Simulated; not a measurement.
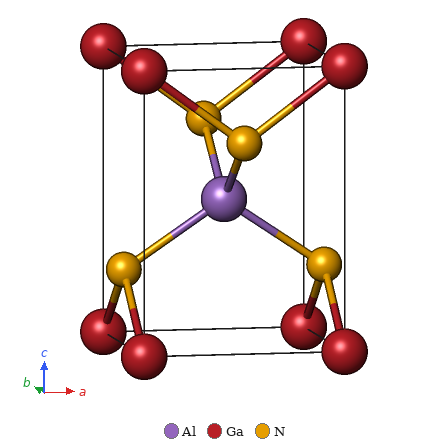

System: AlGaN₂, space group P-4m2 (No. 115). The picture shows the conventional cell.

Starting cell:
```yaml
crystal:
  lattice:
    - [3.11319, 0.00000, 0.00000]
    - [0.00000, 3.11319, 0.00000]
    - [0.00000, 0.00000, 4.38039]
  atoms:
    - { symbol: Al, position: [0.50000, 0.50000, 0.50000] }
    - { symbol: Ga, position: [0.00000, 0.00000, 0.00000] }
    - { symbol: N, position: [0.50000, 0.00000, 0.73823] }
    - { symbol: N, position: [0.00000, 0.50000, 0.26177] }
```

How it was computed, with an electronic-structure code: infrared-active and silent optical phonons at the zone centre of an insulator with atoms at rest in the given cell, intensity summed over the level, zero macroscopic field, imaginary frequencies are negative; PAW. Level: PBE, no spin polarisation.

wave cutoff 420 eV; k mesh 8×8×6; occupations fixed; pressure 11 GPa.

What does the calculation give for the infrared spectrum of the zone-centre phonons?

The strongest infrared line is at 595.0 cm⁻¹, followed by 643.0 (78 % of it) and 702.9 (61 % of it).

```json
{"frequency (cm⁻¹)": "252.0", "degeneracy": "2", "infrared ((D/Å)²/amu)": "0.389"}
{"frequency (cm⁻¹)": "450.9", "degeneracy": "1", "infrared ((D/Å)²/amu)": "2.03"}
{"frequency (cm⁻¹)": "595.0", "degeneracy": "2", "infrared ((D/Å)²/amu)": "36.5"}
{"frequency (cm⁻¹)": "643.0", "degeneracy": "1", "infrared ((D/Å)²/amu)": "28.4"}
{"frequency (cm⁻¹)": "702.9", "degeneracy": "2", "infrared ((D/Å)²/amu)": "22.2"}
{"frequency (cm⁻¹)": "716.7", "degeneracy": "1", "infrared ((D/Å)²/amu)": "0"}
```

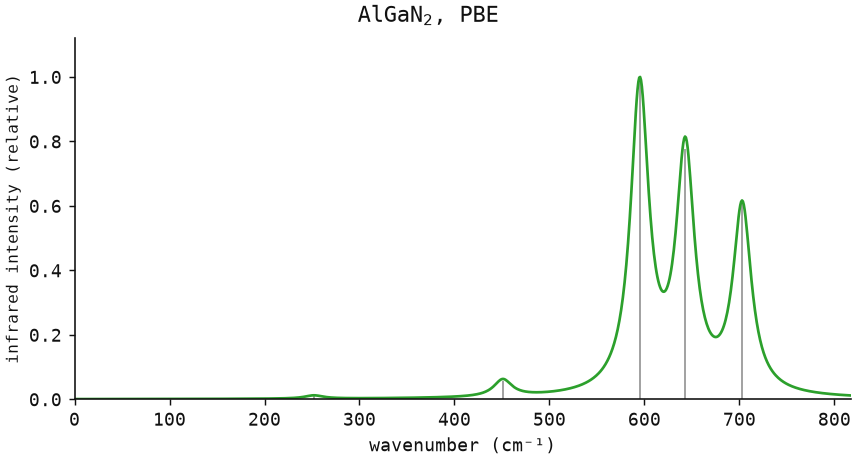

Lines are broadened by Lorentzians of 23 cm⁻¹ full width; the spectrum is scaled to its strongest line. These are zero-field (TO) frequencies; inactive modes don't show.

Limits of the calculation: response not fully shown to be converged on the k mesh.

Time and hardware: the PBE phonon run behind this needed 2.1 min (wall time) on one thread of Intel Xeon Platinum 8375C (Ice Lake), with a peak memory of 0.94 GiB. Command: `dft run input.yaml --threads 1 --pin off --max-ram 3072MiB --backend cpu --events-out ev --progress --plain --runs-dir out`. The host was shared with other jobs. The program was a development build.
